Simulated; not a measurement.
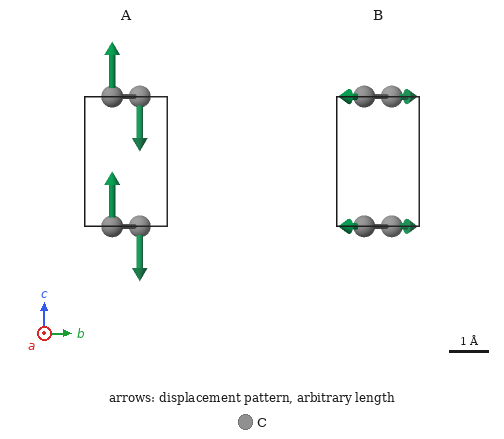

Modes of crystalline C relaxed at 3 GPa, space group P6/mmm (No. 191), at the zone centre (one member of each degenerate set). The green arrows give the relative displacements of the atoms. Style: ball-and-stick. Shown: the cell of the calculation, along the a axis.

Theory: DFT PBE+D3(BJ), scalar-relativistic, plane waves, PAW.

The frequencies depend somewhat on the k-mesh and the smearing.

Question: Give the symmetry species and the selection rules of each.

Answer: A is B₁g, silent by symmetry (neither infrared- nor Raman-active) (872 cm⁻¹). B is E₂g, Raman-active by symmetry (1573 cm⁻¹). The crystal has a centre of inversion, so no mode is both. In a metal the free carriers screen the infrared response.

Run time: the PBE+D3(BJ) phonon run behind this took 10 s of wall time on one thread of Intel Xeon 6975P-C (Granite Rapids), with a peak memory of 0.58 GiB. The host was shared, and the program was a development build.
